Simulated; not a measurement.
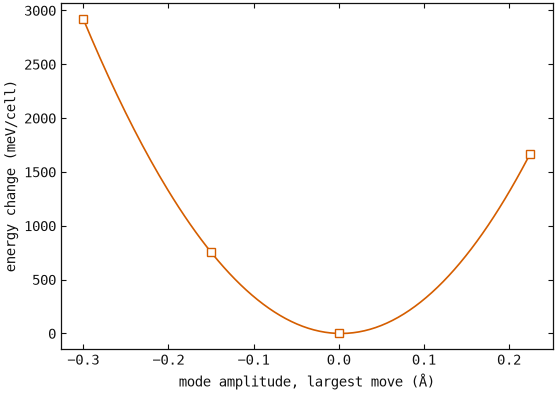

Plotted: energy change against mode amplitude.

How it was computed, with an electronic-structure code: a normal mode of the cell frozen into a crystal at growing amplitude, by plane-wave density functional theory with PAW datasets, free energies less that of the undisturbed cell; scalar-relativistic. Level: r2SCAN, no spin polarisation.

For which of these solids was it computed?
A. Al₂O₃, R-3 (No. 148), 8.9 Å³/atom
B. W, Pm-3n (No. 223), 16.1 Å³/atom
C. Ti, Im-3m (No. 229), 17.2 Å³/atom

B, W: energy change from 0.0 meV/cell to 2920.5 meV/cell. The others give: Al₂O₃, energy change from 0.0 meV/cell to 271.4 meV/cell; Ti, energy change from 0.0 meV/cell to 391.3 meV/cell.

Run times: 21 of the runs behind this (r2SCAN single point) took 8.1 s to 2.2 min of wall time each (median 15 s), on 2 threads of various Arm Neoverse and Intel Xeon processors. Shared hosts; development build.
